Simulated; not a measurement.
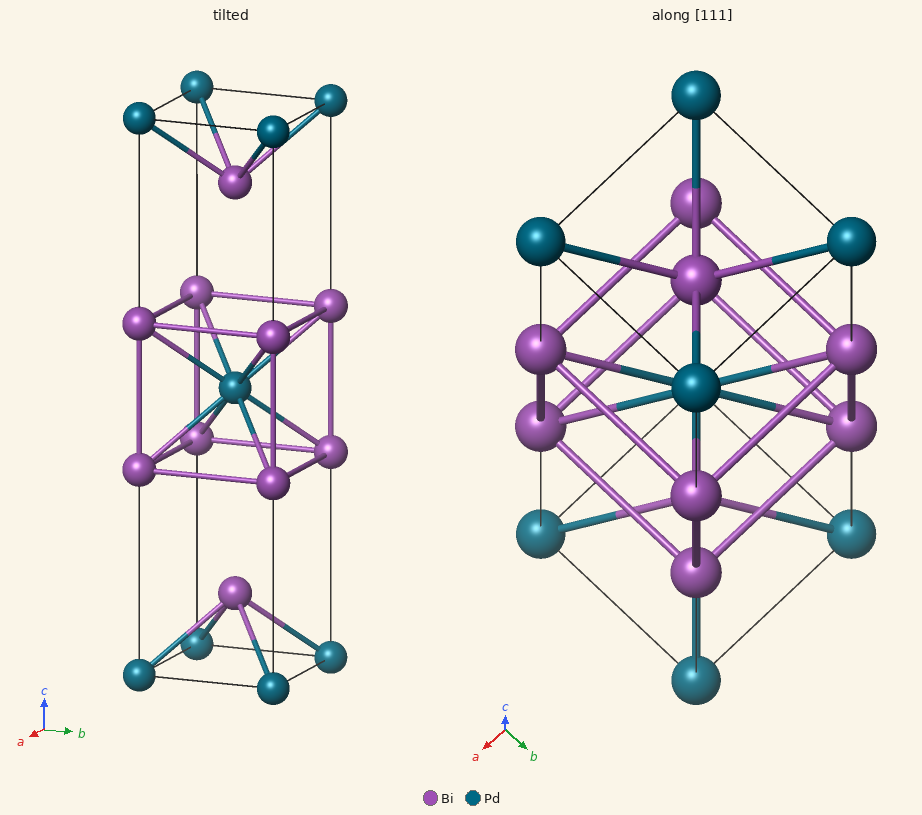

We look at a ball-and-stick model of the crystal slightly off an axis and along [111]. Thin lines show the conventional unit cell, with boundary atoms drawn in all their periodic places. Cell: a = 3.398 Å, b = 3.398 Å, c = 13.347 Å, α = 90.00°, β = 90.00°, γ = 90.00°.

- It has the composition Bi₂Pd.
- The lattice is body-centred tetragonal and the space group I4/mmm (No. 139).
- Cell content: 4 Bi, 2 Pd, that is 2 formula units.
- Coordination numbers (contacts within bonding distance): Bi 9 and Pd 8.

The initial geometry was a structure as deposited in the Crystallography Open Database. It was relaxed with DFT PBEsol, scalar-relativistic, plane waves, PAW under a constraint or pressure on the cell, so some stress remains.

Time and hardware: the run behind this (3 atoms in its input) took 7 min (wall time) on one thread of Arm Neoverse V2, with a peak memory of 0.99 GiB. The host was shared, and the program was a development build.
